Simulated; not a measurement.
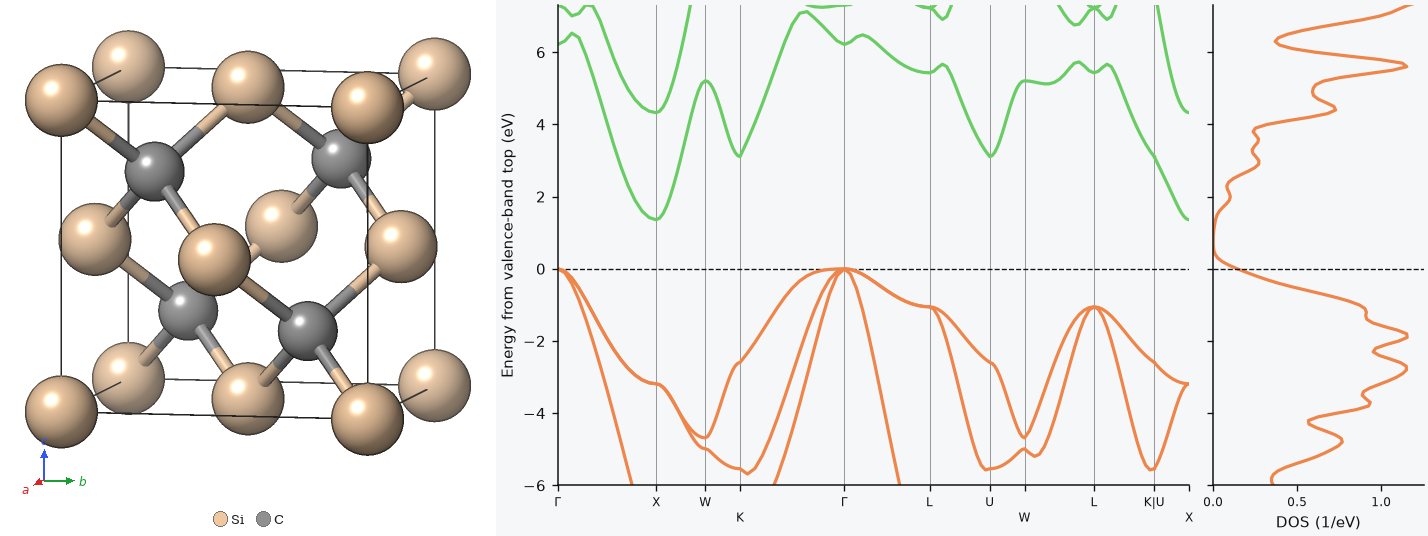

Band structure and density of states, beside the structure. Energies are counted from the top of the valence band. The DOS curve is built from the levels of the k mesh with Gaussians 0.55 eV wide, which also blur the band edges; ripples of that width can come from the mesh.

Input of the run:

```yaml
crystal:
  lattice:
    - [0.0, 2.179, 2.179]
    - [2.179, 0.0, 2.179]
    - [2.179, 2.179, 0.0]
  atoms:
    - { symbol: Si, position: [0.0, 0.0, 0.0] }
    - { symbol: C, position: [0.75, 0.75, 0.75] }
hamiltonian:
  xc: pbe
  pseudopotentials: { kind: paw }
kpoints:
  mp_grid: { grid: [10, 10, 10] }
  band_path:
    path:
      - [[0.0, 0.0, 0.0], [0.5, 0.0, 0.5], [0.5, 0.25, 0.75], [0.375, 0.375, 0.75], [0.0, 0.0, 0.0], [0.5, 0.5, 0.5], [0.625, 0.25, 0.625], [0.5, 0.25, 0.75], [0.5, 0.5, 0.5], [0.375, 0.375, 0.75]]
      - [[0.625, 0.25, 0.625], [0.5, 0.0, 0.5]]
    npoints: 14
scf:
  occupations: { method: fermi_dirac, width: 0.05 }
  n_extra_bands: 6
output:
  forces: true
  stress: true
  eigenvalues: true
  fatbands: false
```

System: zincblende SiC, space group F-43m (No. 216), 2 atoms in the primitive cell.

Computed with an electronic-structure code: PBE, built-in PAW, no spin polarisation, no spin-orbit coupling, 10×10×10 k mesh, 420 eV cutoff.

**Metal, semiconductor or insulator, and what is the gap?**

The material is gapped. The gap along this path is 1.36 eV and indirect, from the valence-band top at Γ to the conduction-band bottom at X; the smallest direct gap is 4.54 eV, at X.

**How many bands meet at the valence-band top?**

Three bands meet at the valence-band top at Γ: it is triply degenerate (spin aside).

**How much do the top valence band and the lowest conduction band disperse along the path?**

The top valence band spans 4.7 eV and the lowest conduction band 5.8 eV.

**What are the direct gaps at W, L and U?**

The direct gaps are 9.89 eV at W, 6.48 eV at L and 5.70 eV at U.

LDA, GGA and most meta-GGA functionals understate gaps. The cell is at 3 GPa in this functional.

Cost: the PBE band structure behind this (2 atoms in its input) took 1.2 s on 2 threads of Arm Neoverse V2, with a peak memory of 0.26 GiB. The command was `dft run input.yaml --threads 2 --pin off --max-ram 5632MiB --backend cpu --events-out ev --progress --plain --runs-dir out`. The host was shared, and the program was a development build.
